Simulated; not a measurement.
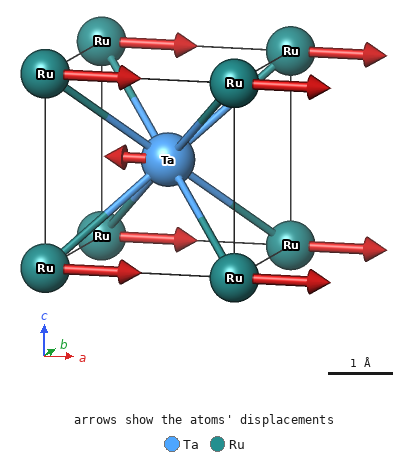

The lowest optical mode of a crystal of TaRu at 0.98 times its rest volume, space group Pm-3m (No. 221), at the zone centre. Displacements are drawn as red arrows; their common scale and sign are arbitrary. Style: ball-and-stick. Shown: the cell of the calculation, slightly off an axis.

These are results of an electronic-structure code, DFT PBEsol, scalar-relativistic, plane waves, PAW, not measurements.

The input:
```yaml
crystal:
  lattice:
    - [3.1209683223, 0.0, 0.0]
    - [0.0, 3.1209683223, 0.0]
    - [0.0, 0.0, 3.1209683223]
  atoms:
    - { symbol: Ta, position: [0.5, 0.5, 0.5] }
    - { symbol: Ru, position: [0.0, 0.0, 0.0] }
basis:
  ecutwfc: 420
kpoints:
  mp_grid: { grid: [16, 16, 16] }
hamiltonian:
  xc: pbesol
scf:
  occupations: { method: fermi_dirac, width: 0.15 }
output:
  eigenvalues: true
phonons:
  method: dfpt
  eigenvectors: true
  qmesh: [4, 4, 4]
  temperatures: { t_max: 1000, t_step: 100 }
  qpath:
    path:
      - [[0.0, 0.0, 0.0], [0.0, 0.5, 0.0], [0.5, 0.5, 0.0], [0.0, 0.0, 0.0], [0.5, 0.5, 0.5], [0.0, 0.5, 0.0]]
      - [[0.5, 0.5, 0.5], [0.5, 0.5, 0.0]]
    npoints: 8
```

Run as
```bash
dft run input.yaml --threads 2 --pin off --max-ram 6144MiB --backend cpu --events-out ev --progress --plain --runs-dir out
```

The frequencies depend somewhat on the k-mesh and the smearing.

### Is the structure stable against all modes at this point?

Yes: this softest mode has a real frequency, and so have all others here. That speaks for this wave vector alone: the rest of the zone isn't judged here. This is the T₁u mode (triply degenerate; one member of the set is drawn) at 155 cm⁻¹, the only optical level, infrared-active by symmetry. The Ru sublattice moves against the Ta sublattice, along a; the kinetic energy is shared as Ru 64 %, Ta 36 %. In this calculation the crystal has no gap, so free carriers would screen its infrared response.

Cost: the PBEsol phonon run behind this needed 18 min of wall time on 2 threads of virtual AMD Turin (Zen 5), with a peak memory of 3.4 GiB. The host was shared, and the program was a development build.
